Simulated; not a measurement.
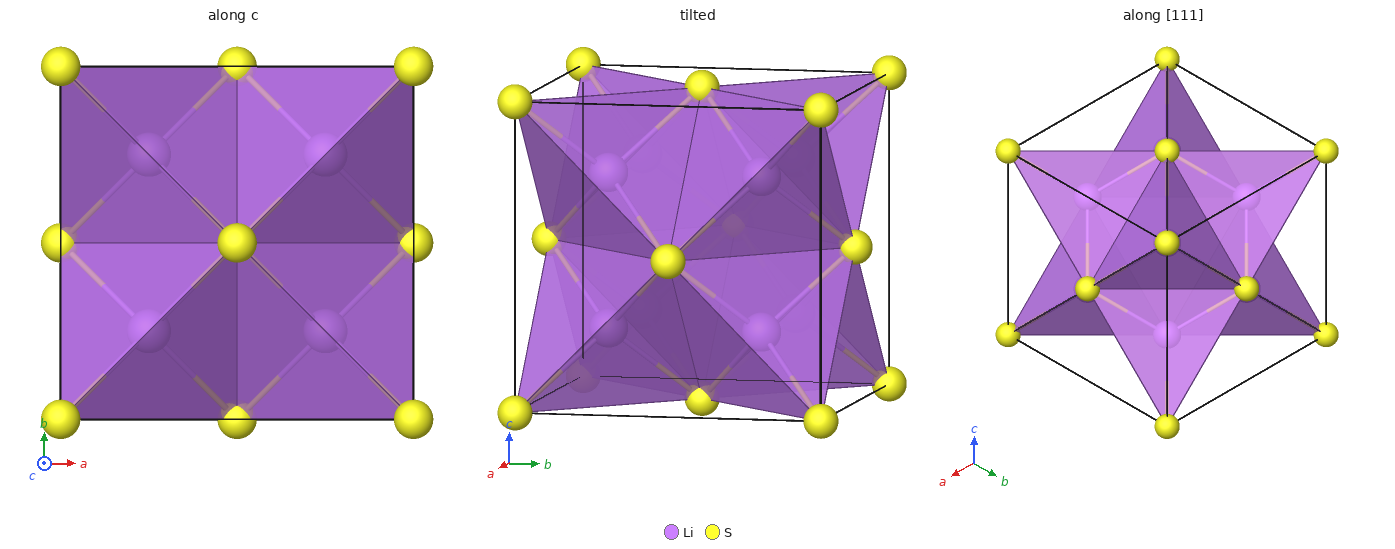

Polyhedral drawing of the structure, looking along the c axis, slightly off an axis and along [111]. Atoms at the boundary of the conventional unit cell (the box) are drawn once for each face, edge or corner they touch. Cell: a = 5.708 Å, b = 5.708 Å, c = 5.708 Å, α = 90.00°, β = 90.00°, γ = 90.00°.

Its composition is Li$_{2}$S. It is face-centred cubic, space group Fm-3m (No. 225). This arrangement goes by the name antifluorite. One cell contains 8 Li, 4 S, 12 atoms in all. The polyhedra are LiS4 tetrahedra; they share corners and edges. Around each Li lie four S in a tetrahedral arrangement at about 2.5 Å. About every S there are eight Li in a cubic arrangement at about 2.5 Å. The bonds build a three-dimensional framework.

The initial geometry was a structure as deposited in the Crystallography Open Database. Earlier steps of the study may have refined or changed the cell and positions. A calculation with the program used it as input.

The LDA single point behind this (3 atoms in its input) needed 0.93 s of wall time on one thread (processor not recorded). The program was a development build.
